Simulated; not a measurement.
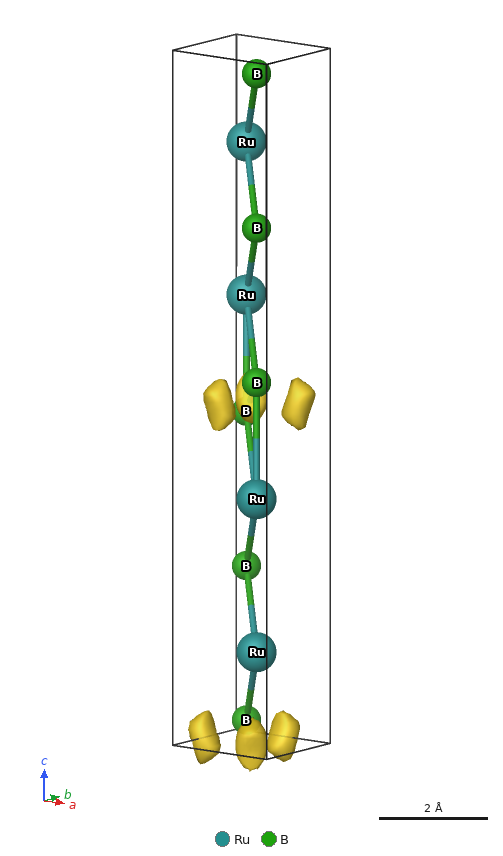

B3Ru2. Isosurface of the ELF at 0.75 (yellow), seen slightly off an axis. Core shells are left out. Sticks mark near contacts.

Space group P6₃/mmc; not relaxed (largest force 0.6 eV/Å); computed pressure about −9 GPa in this cell; computed without spin polarisation.

Level of theory: DFT, PAW plane waves, PBE.

Core electrons are frozen (PAW), and the valence fields are smoothed inside the atomic spheres.

### Where are the electrons localised?

The surface consists of six regions between bonded B–B atoms, counted in one cell of 10 atoms. Regions shared between cells count once. Profiles from the grid: B–B (1.85 Å): the ELF peaks at about 0.80 between the atoms. B–Ru (2.18 Å): the ELF peaks at about 0.65 in the valence shell of B, 0.7 Å from its nucleus, and is about 0.25 at the midpoint.

### What Bader charges does the calculation give?

Electrons move from Ru towards B. Bader charges: Ru +0.12 and B −0.08 e.

The run behind this (10 atoms in its input) took 82 s (wall time) on one thread (processor not recorded). The program was a development build.
